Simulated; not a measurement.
**Run report: Ti, geometry relaxation (part 2 of 2)**

The same run, continued: Ti (slab, 10 atoms in the cell); DFT PBEsol, scalar-relativistic, plane waves, PAW, no spin polarisation; cutoff 420 eV, 12×8×1 k-mesh, Gaussian smearing of 0.1 eV. The structure derives from an entry of the Crystallography Open Database. It belongs to a series of runs on one base structure; here: (1 0 0) slab, atoms relaxed.

Geometry of the input (Å; fractional positions):
```
2.9004  0.0000  0.0000
0.0000  4.5910  0.0000
0.0000  0.0000  26.7220
Ti 0.0000  0.2500  0.2807
Ti 0.0000  0.7500  0.3433
Ti 0.5000  0.2500  0.3747
Ti 0.5000  0.7500  0.4373
Ti 0.0000  0.2500  0.4687
Ti 0.0000  0.7500  0.5313
Ti 0.5000  0.2500  0.5627
Ti 0.5000  0.7500  0.6253
Ti 0.0000  0.2500  0.6567
Ti 0.0000  0.7500  0.7193
```

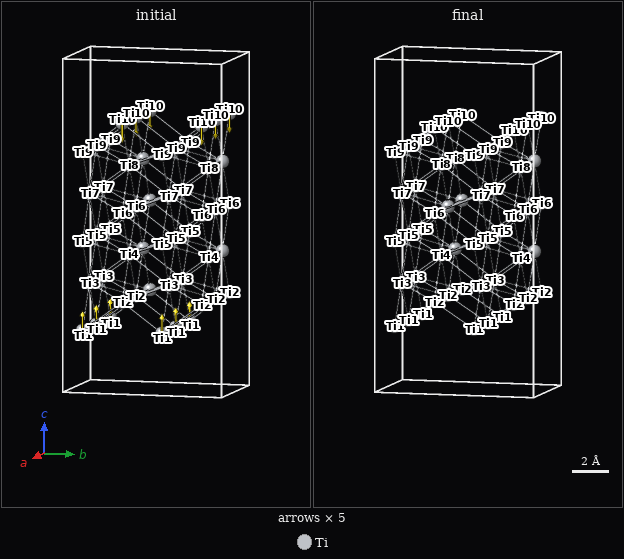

*Before (left) and after (right) the relaxation, at one scale (ball-and-stick view of the 2 × 2 repeat of the cell, with the vacuum cut short, seen slightly off an axis). The yellow arrows give the displacements, magnified 5 times.*

After 4 geometry steps the energy has fallen by 34.9 meV per atom. Largest force component: 1.2 eV/Å at the start, 0.013 eV/Å at the end. The largest moves, 0.23 Å, are those of Ti1 and Ti10. The cell doesn't change. Among the contacts that change: Ti1–Ti3 2.900 → 2.682 Å, Ti1–Ti2 2.841 → 2.724 Å, Ti2–Ti4 2.900 → 2.846 Å, Ti4–Ti6 2.900 → 2.929 Å. Among the angles that change: Ti2–Ti1–Ti2 107.8° → 114.9°, Ti3–Ti1–Ti3 60.0° → 65.5°, Ti2–Ti1–Ti3 59.3° → 63.1°. (Atoms are counted from 1 in the order of the input.)

```
WARN: The output density's exchange-correlation potential varies sharply where the density is thin. Do not read a vacuum level from v_tot or v_xc, or from such a field of the output density. On a cell that repeats whose density bears no net charge and no dipole along the vacuum's axis use v_es (v_loc + v_h of the components); under efield.dipole_correction with no amplitude use v_es + v_field, which holds any external_charges[].barrier, or the levels of the report's work_function block, which leave it out; under a non-zero efield.amplitude the vacuum is tilted and has no level; on a cell that repeats and bears such a dipole with no correction it is tilted too, and efield.dipole_correction with no amplitude gives each side of its ramp a level where efield: is served; in a cell that repeats whose density bears a net charge (total_charge, or a fill off its count) it is curved and has none; of a slab under crystal.periodic whose density bears no net charge use v_es, which has a level on each side, short of where the two are joined; of another it falls or rises all the way out and has none; of a slab beside external_charges read slab_vacuum_level instead, which it has where they leave it neutral. The grid or the basis barely resolves most such structure, and the values can differ between equally converged runs; as a rule a tighter scf.convergence.dr2_threshold does not remove it. Where the density itself ripples (under the LDA too) a higher basis.ecutwfc lessens it. The files hold the spikes' plane waves up to the density's cutoff. Files: v_tot_of_output_density and the like, and their columns of v_z.tsv (output.write_potential); v_xc_of_output_density and the like, and their columns of v_comp_z.tsv (output.write_potential_components). Measured: with its Gaussian average of σ = 0.25 Å subtracted twice, the exchange-correlation potential is over 0.1 eV at 944 of the grid points where the equally averaged density (valence and model cores) is under 1e-3 e/Å³, and 0.914 eV at the most among them, at an averaged density of 4.3e-8 e/Å³. The input density's (outcome.potential() and, of a run that writes arrays, v_tot and v_xc) is over 0.1 eV, so measured, at 10 points of its own thin density, 0.110 eV at the most. See output.write_potential in the manual, Limitations
SCF converged after 3 iterations
Free energy (F): -24734.901907 eV
Harris-Foulkes:  -24734.901907 eV  (|F-HF|=3.02e-8)
Internal energy: -24734.848032 eV  (E = F + TS)
E sigma→0 (E₀):  -24734.874970 eV
Entropy (-TS):   -0.053875 eV (-5.387 meV/atom)
Fermi energy:    4.741093 eV
Dipole field:    D = 0.000000 V/Å  (p = 0.000001 e·Å, saw-weighted, corrected)
Work function:   Φ+ = 3.4425 eV   Φ− = 3.4425 eV
Levels:          The Fermi level and band energies are counted from a zero that moves with the ramp; work functions are not
--- Per-component energies (eV) ---
  E_band       = -2589.082799
  E_kinetic    = 2726.651323
  E_local      = -132613.158319  (includes V_loc(G=0)·N_el)
  E_nonlocal   = 99.335667
  E_hartree    = 65059.788326
  E_xc         = -964.322743
  E_vxc        = -1211.489624  (∫ρ·V_xc dr)
  E_paw        = -10227.889602  (= ΣΔE_a)
  E_vpaw       = -1709.960285  (= ΣTr[D̂ρ^β])
  E_aug_tail   = 0.001109  (compensation charges beyond the density's cutoff)
  E_efield     = 0.000000  (sawtooth field / dipole correction)
  E_vefield    = 0.000000  (∫n·V_field dr)
  E_ewald      = 51183.352364
  E_core_change = 1.393843  (= ΣΔE_core)
  E_smearing   = -0.053875  (= −TS)
  E_closure    = 0.000000  (closes the sum)
  Σ components = -24734.901907   (vs F -24734.901907, Δ=0.00e0)
--- Forces (eV/Å), atoms counted from 1 ---
  atom   1  Ti     0.00000000     0.00000000    -0.01227519
  atom   2  Ti     0.00000000     0.00000000    -0.01269856
  atom   3  Ti     0.00000000     0.00000000    -0.00492652
  atom   4  Ti     0.00000000     0.00000000    -0.01326044
  atom   5  Ti     0.00000000     0.00000000     0.01313381
  atom   6  Ti     0.00000000     0.00000000    -0.01313023
  atom   7  Ti     0.00000000     0.00000000     0.01327245
  atom   8  Ti     0.00000000     0.00000000     0.00492682
  atom   9  Ti     0.00000000     0.00000000     0.01268768
  atom  10  Ti     0.00000000     0.00000000     0.01226909
  max |Σ_I F_I| component: 1.08e-6 eV/Å
--- Band table (eV; the first three rows and the last of 35) ---
  k-point 0: bands = ["-51.9526", "-51.9526", "-51.7355", "-51.6728", "-51.6173", "-51.6109", "-51.5740", "-51.5609", "-51.4497", "-51.4489", "-28.5248", "-28.5145", "-28.4737", "-28.4663", "-28.4367", "-28.2975", "-28.2217", "-28.1794", "-28.1072", "-28.0982", "-28.0981", "-28.0707", "-28.0644", "-28.0012", "-27.9150", "-27.8593", "-27.8543", "-27.8505", "-27.8109", "-27.7958", "-27.7807", "-27.7614", "-27.7223", "-27.6993", "-27.6887", "-27.6412", "-27.6168", "-27.6165", "-27.6017", "-27.6002", "-1.2476", "-0.5441", "0.4307", "1.4238", "2.1872", "2.2374", "2.6133", "2.6509", "2.9260", "2.9912", "3.0038", "3.3842", "3.9040", "3.9453", "4.0076", "4.1326", "4.4654", "4.6082", "5.1571", "5.1795", "5.3240", "5.3299", "5.3420", "5.4508", "5.4893", "5.5209", "5.6067", "5.7345", "5.7505", "5.7874", "5.8024", "5.8341"]
  k-point 1: bands = ["-51.9516", "-51.9516", "-51.7302", "-51.6692", "-51.6166", "-51.6130", "-51.5761", "-51.5631", "-51.4526", "-51.4518", "-28.5168", "-28.5146", "-28.4679", "-28.4665", "-28.4162", "-28.3089", "-28.2302", "-28.2229", "-28.0972", "-28.0971", "-28.0621", "-28.0611", "-28.0241", "-28.0237", "-27.9085", "-27.8559", "-27.8492", "-27.8336", "-27.8258", "-27.7927", "-27.7803", "-27.7794", "-27.7269", "-27.6934", "-27.6850", "-27.6524", "-27.6231", "-27.6216", "-27.6212", "-27.6143", "-1.1135", "-0.4193", "0.5327", "1.4746", "2.1359", "2.2403", "2.4565", "2.6296", "2.8895", "3.0032", "3.2713", "3.4477", "3.8741", "3.8764", "3.9926", "4.1546", "4.4249", "4.5083", "4.9431", "5.1060", "5.3057", "5.3394", "5.4034", "5.4561", "5.4901", "5.5943", "5.6003", "5.6027", "5.6635", "5.7055", "5.8463", "5.8484"]
  k-point 2: bands = ["-51.9491", "-51.9491", "-51.7150", "-51.6592", "-51.6218", "-51.6159", "-51.5792", "-51.5687", "-51.4597", "-51.4590", "-28.5210", "-28.5167", "-28.4516", "-28.4467", "-28.3622", "-28.3216", "-28.2718", "-28.2415", "-28.0948", "-28.0947", "-28.0792", "-28.0057", "-27.9871", "-27.9697", "-27.8926", "-27.8898", "-27.8413", "-27.8345", "-27.8150", "-27.7851", "-27.7815", "-27.7807", "-27.7350", "-27.7056", "-27.6971", "-27.6938", "-27.6629", "-27.6345", "-27.6339", "-27.6336", "-0.7235", "-0.0565", "0.8277", "1.6162", "1.9056", "2.2537", "2.3162", "2.4446", "2.7738", "2.9510", "3.4784", "3.5424", "3.8200", "3.8311", "4.1406", "4.1498", "4.3418", "4.5109", "4.6586", "5.0524", "5.2298", "5.2926", "5.3364", "5.4110", "5.4201", "5.4582", "5.4933", "5.5390", "5.6888", "5.7039", "5.7401", "5.7911"]
  k-point 34: bands = ["-51.8973", "-51.8973", "-51.6101", "-51.6101", "-51.5793", "-51.5793", "-51.5524", "-51.5524", "-51.4343", "-51.4343", "-28.5114", "-28.5114", "-28.4964", "-28.4964", "-28.4037", "-28.4037", "-28.3484", "-28.3484", "-28.3404", "-28.3404", "-28.2963", "-28.2963", "-28.0445", "-28.0445", "-27.9794", "-27.9794", "-27.9392", "-27.9392", "-27.8902", "-27.8902", "-27.8534", "-27.8534", "-27.8384", "-27.8384", "-27.7436", "-27.7436", "-27.7258", "-27.7258", "-27.7042", "-27.7042", "2.2556", "2.2556", "2.2700", "2.2700", "2.5262", "2.5262", "2.5997", "2.5997", "3.2657", "3.2657", "3.8745", "3.8745", "3.9612", "3.9612", "3.9875", "3.9875", "4.2616", "4.2616", "4.5477", "4.5477", "4.6515", "4.6515", "4.9277", "4.9277", "5.3568", "5.3568", "5.6106", "5.6106", "6.2837", "6.2837", "6.3030", "6.3030"]
--- Relaxed structure (5 steps of the walk, 5 accepted, 0 SCFs on fresh bases) ---
  F+E_penalty+E_count = -24734.90190743 eV   max|allowed force component| = 1.327e-2 eV/Å
  atoms:
    - { symbol: Ti, position: [0.0, 0.25, 0.2894323782477919] }
    - { symbol: Ti, position: [0.0, 0.7500000000000001, 0.3443024965836515] }
    - { symbol: Ti, position: [0.5, 0.25, 0.37385884012163473] }
    - { symbol: Ti, position: [0.5, 0.7500000000000001, 0.43592766840516767] }
    - { symbol: Ti, position: [0.0, 0.25, 0.46885617179672084] }
    - { symbol: Ti, position: [0.0, 0.7500000000000001, 0.5311437835668786] }
    - { symbol: Ti, position: [0.5, 0.25, 0.5640722734386948] }
    - { symbol: Ti, position: [0.5, 0.7500000000000001, 0.6261411576397471] }
    - { symbol: Ti, position: [0.0, 0.25, 0.6556975696448025] }
    - { symbol: Ti, position: [0.0, 0.7500000000000001, 0.71056766055491] }
```

Trajectory as extended XYZ (Å, eV, eV/Å), 5 frames, from step=1 to step=5
```
10
Lattice="2.9004 0.0000 0.0000 0.0000 4.5910 0.0000 0.0000 0.0000 26.7220" Properties=species:S:1:pos:R:3:forces:R:3 step=1 energy=-24734.55313
Ti    0.0000    1.1477    7.5000    0.0000   0.0000   1.2098
Ti    0.0000    3.4432    9.1746    0.0000   0.0000  -0.1981
Ti    1.4502    1.1477   10.0119    0.0000   0.0000  -0.8456
Ti    1.4502    3.4432   11.6864    0.0000   0.0000  -0.2533
Ti    0.0000    1.1477   12.5237    0.0000   0.0000   0.0406
Ti    0.0000    3.4432   14.1983    0.0000   0.0000  -0.0406
Ti    1.4502    1.1477   15.0356    0.0000   0.0000   0.2533
Ti    1.4502    3.4432   16.7101    0.0000   0.0000   0.8456
Ti    0.0000    1.1477   17.5474    0.0000   0.0000   0.1981
Ti    0.0000    3.4432   19.2220    0.0000   0.0000  -1.2098
10
Lattice="2.9004 0.0000 0.0000 0.0000 4.5910 0.0000 0.0000 0.0000 26.7220" Properties=species:S:1:pos:R:3:forces:R:3 step=2 energy=-24734.88792
Ti    0.0000    1.1477    7.6948    0.0000   0.0000  -0.1117
Ti    0.0000    3.4432    9.1588    0.0000   0.0000   0.0517
Ti    1.4502    1.1477    9.9286    0.0000   0.0000   0.3107
Ti    1.4502    3.4432   11.6317    0.0000   0.0000  -0.0729
Ti    0.0000    1.1477   12.5195    0.0000   0.0000  -0.0219
Ti    0.0000    3.4432   14.2025    0.0000   0.0000   0.0219
Ti    1.4502    1.1477   15.0902    0.0000   0.0000   0.0729
Ti    1.4502    3.4432   16.7934    0.0000   0.0000  -0.3107
Ti    0.0000    1.1477   17.5632    0.0000   0.0000  -0.0517
Ti    0.0000    3.4432   19.0272    0.0000   0.0000   0.1117
10
Lattice="2.9004 0.0000 0.0000 0.0000 4.5910 0.0000 0.0000 0.0000 26.7220" Properties=species:S:1:pos:R:3:forces:R:3 step=3 energy=-24734.89193
Ti    0.0000    1.1477    7.7738    0.0000   0.0000  -0.0350
Ti    0.0000    3.4432    9.2330    0.0000   0.0000  -0.0466
Ti    1.4502    1.1477   10.0316    0.0000   0.0000  -0.1587
Ti    1.4502    3.4432   11.6627    0.0000   0.0000   0.0298
Ti    0.0000    1.1477   12.5334    0.0000   0.0000   0.0518
Ti    0.0000    3.4432   14.1886    0.0000   0.0000  -0.0518
Ti    1.4502    1.1477   15.0592    0.0000   0.0000  -0.0298
Ti    1.4502    3.4432   16.6904    0.0000   0.0000   0.1587
Ti    0.0000    1.1477   17.4890    0.0000   0.0000   0.0466
Ti    0.0000    3.4432   18.9482    0.0000   0.0000   0.0350
10
Lattice="2.9004 0.0000 0.0000 0.0000 4.5910 0.0000 0.0000 0.0000 26.7220" Properties=species:S:1:pos:R:3:forces:R:3 step=4 energy=-24734.90191
Ti    0.0000    1.1477    7.7342    0.0000   0.0000  -0.0122
Ti    0.0000    3.4432    9.2004    0.0000   0.0000  -0.0127
Ti    1.4502    1.1477    9.9902    0.0000   0.0000  -0.0049
Ti    1.4502    3.4432   11.6488    0.0000   0.0000  -0.0133
Ti    0.0000    1.1477   12.5288    0.0000   0.0000   0.0131
Ti    0.0000    3.4432   14.1932    0.0000   0.0000  -0.0131
Ti    1.4502    1.1477   15.0731    0.0000   0.0000   0.0133
Ti    1.4502    3.4432   16.7317    0.0000   0.0000   0.0049
Ti    0.0000    1.1477   17.5215    0.0000   0.0000   0.0127
Ti    0.0000    3.4432   18.9878    0.0000   0.0000   0.0122
10
Lattice="2.9004 0.0000 0.0000 0.0000 4.5910 0.0000 0.0000 0.0000 26.7220" Properties=species:S:1:pos:R:3:forces:R:3 step=5 energy=-24734.90191
Ti    0.0000    1.1477    7.7342    0.0000   0.0000  -0.0123
Ti    0.0000    3.4432    9.2004    0.0000   0.0000  -0.0127
Ti    1.4502    1.1477    9.9902    0.0000   0.0000  -0.0049
Ti    1.4502    3.4432   11.6488    0.0000   0.0000  -0.0133
Ti    0.0000    1.1477   12.5288    0.0000   0.0000   0.0131
Ti    0.0000    3.4432   14.1932    0.0000   0.0000  -0.0131
Ti    1.4502    1.1477   15.0731    0.0000   0.0000   0.0133
Ti    1.4502    3.4432   16.7317    0.0000   0.0000   0.0049
Ti    0.0000    1.1477   17.5215    0.0000   0.0000   0.0127
Ti    0.0000    3.4432   18.9878    0.0000   0.0000   0.0123
```

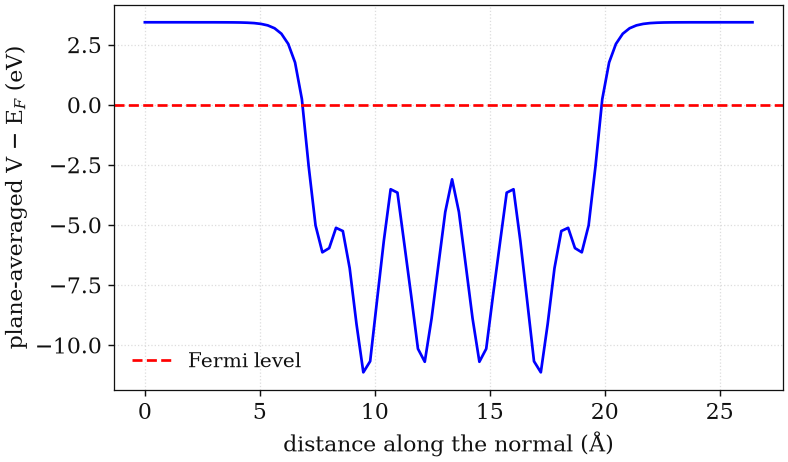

*Plane average of the electrostatic potential energy of an electron across the cell, from the Fermi level.*

The vacuum level lies 3.44 eV above the Fermi level.

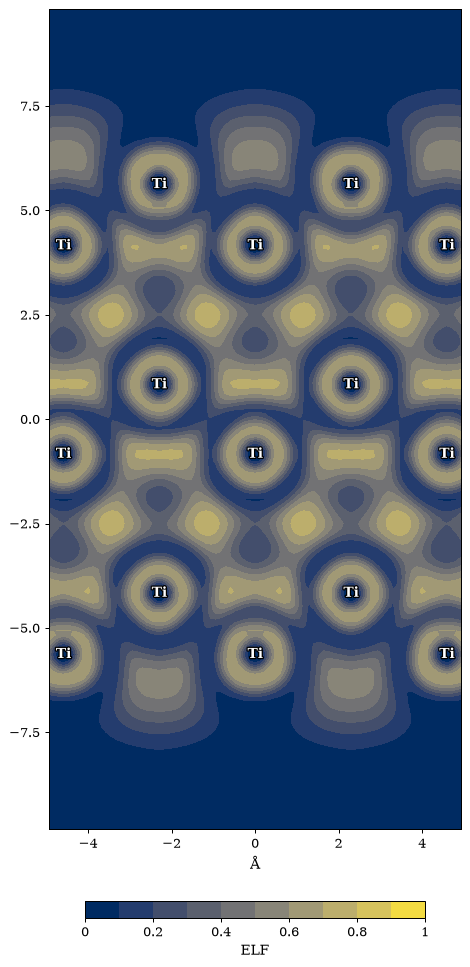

*ELF on the (100) plane of the calculation cell, a cut from vacuum to vacuum.*

Ti–Ti (2.72 Å): the ELF is about 0.25 at the midpoint; no shared electron pair. Ti–Ti (2.84 Å): the ELF is about 0.20 at the midpoint; no localised pair between them. The strong features right at Ti lie inside the PAW spheres (semicore, d or f shells) and say nothing about bonding. In a PAW calculation such maps are meaningful between the atoms, not at the nuclei.

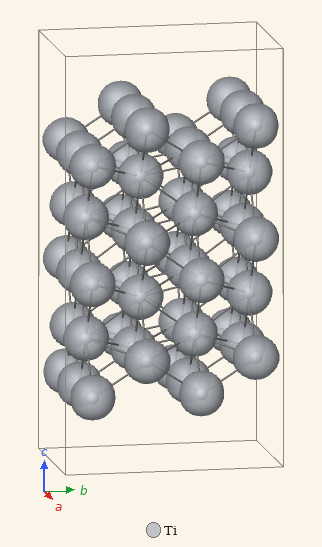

*Isosurface of the valence electron density at 0.5 e/Å³ (grey), seen slightly off an axis. Sticks mark near contacts.*

At this value the density breaks into separate islands; it holds about 75 % of the electrons treated as valence (semicore included). It is pinched off along the Ti–Ti (2.68 Å), Ti–Ti (2.72 Å), Ti–Ti (2.83 Å) and Ti–Ti (2.90 Å) contacts. On the grid the lowest density along these lines, outside the cores, is 0.26 e/Å³ (Ti–Ti, 2.68 Å), 0.23 e/Å³ (Ti–Ti, 2.72 Å), 0.21 e/Å³ (Ti–Ti, 2.83 Å) and 0.2 e/Å³ (Ti–Ti, 2.90 Å).

Results in brief

| quantity | value |
| --- | --- |
| outcome | converged |
| electrons treated | 120 |
| free energy | −24734.9019 eV |
| work function, top face | 3.44 eV |
| work function, bottom face | 3.44 eV |
| Fermi energy | 4.741 eV |
| gap on the k-point mesh | none (metallic) |
| final volume | 355.83 Å³ |
| work function (upper face) | 3.44 eV |
| largest force (length of the vector) at the end | 0.013 eV/Å |
| wall time | 14 min |
| peak memory | 0.92 GiB |

Warnings of the run: the exchange-correlation potential is rough where the density is thin.

Hardware used: one thread of Intel Xeon at 2.5 GHz (Skylake/Cascade Lake). The host was shared, and the program was a development build.
